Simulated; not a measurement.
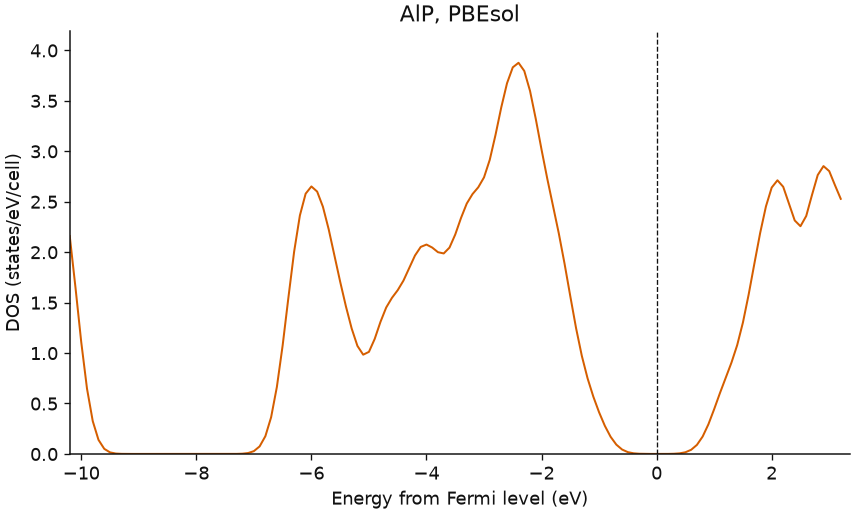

Density of states. Energies are counted from the Fermi level. The DOS curve is built from the levels of the k mesh with Gaussians 0.55 eV wide, which also blur the band edges; ripples of that width can come from the mesh.

Structure: wurtzite AlP, space group P6_3mc (No. 186), 4 atoms in the cell; a = 3.863 Å, c = 6.341 Å (hexagonal axes).

PBEsol, all-electron LAPW, no spin polarisation, no spin-orbit coupling, 8×8×4 k mesh.

### Metal or insulator, going by the density of states?

There is a gap; over the k points computed it is 1.83 eV (indirect; the smallest direct gap on the k mesh is 2.32 eV).

### Where is the tallest peak of the filled states in the window?

Within the window shown, the tallest peak of the filled states lies 1.5 eV under the valence-band top, at about 3.9 states per eV and cell.

LDA, GGA and most meta-GGA functionals understate gaps. The usual form of AlP is zincblende.

The PBEsol band structure behind this (4 atoms in its input) took 19 s (wall time) on 2 threads of Intel Xeon at 2.7 GHz. The host was shared with other jobs. The program was a development build.
